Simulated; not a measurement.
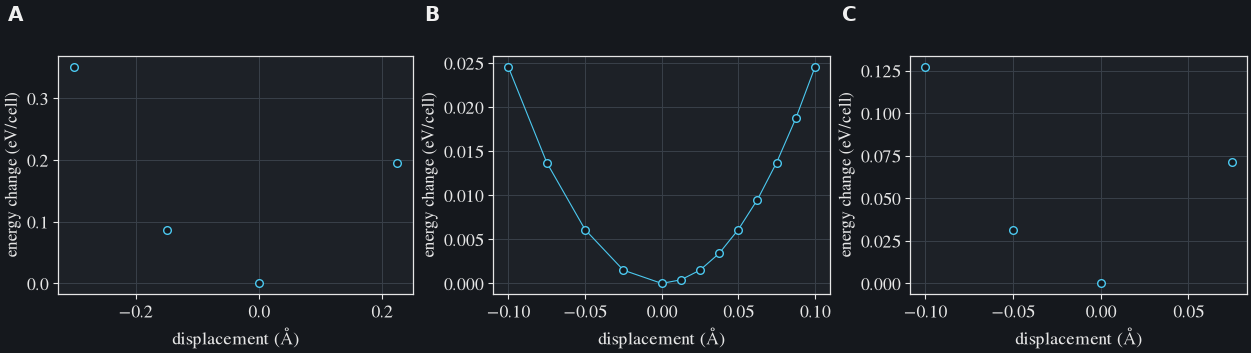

Each panel shows the energy change against displacement for one of these solids: ScAl₂, Fd-3m (No. 227), 17.8 Å³/atom, moved element Al, direction [0.0, -0.70711, -0.70711]; TaRu, P4/mmm (No. 123), 15.8 Å³/atom, moved element Ru, direction [0.57735, 0.57735, 0.57735]; TiO, Pm-3m (No. 221), 10.9 Å³/atom, moved element O, direction [-1.0, 0.0, 0.0].

Computed with an electronic-structure code: all atoms of one element of a crystal moved along a line, all else fixed, by plane-wave density functional theory with PAW datasets, free energies less that of the undisturbed cell, pressure positive in compression; scalar-relativistic. Level: PBEsol, no spin polarisation.

Question: Which panel belongs to which solid?

Answer: A is ScAl₂ (energy change from 0.0000 eV/cell to 0.3506 eV/cell); B is TaRu (energy change from 0.0000 eV/cell to 0.0245 eV/cell); C is TiO (energy change from 0.0000 eV/cell to 0.1271 eV/cell).

For TaRu, limits of the calculation: reference crystal is not relaxed.

For TiO, limits of the calculation: no spin polarisation, a magnetic state may lie lower.

Timing: 17 of the runs behind this (PBEsol single point; inputs of 2 to 6 atoms) took 9.2 to 74 s of wall time each (median 63 s), on one thread of various AMD EPYC, Arm Neoverse and Intel Xeon processors. The hosts were shared, and the program was a development build.
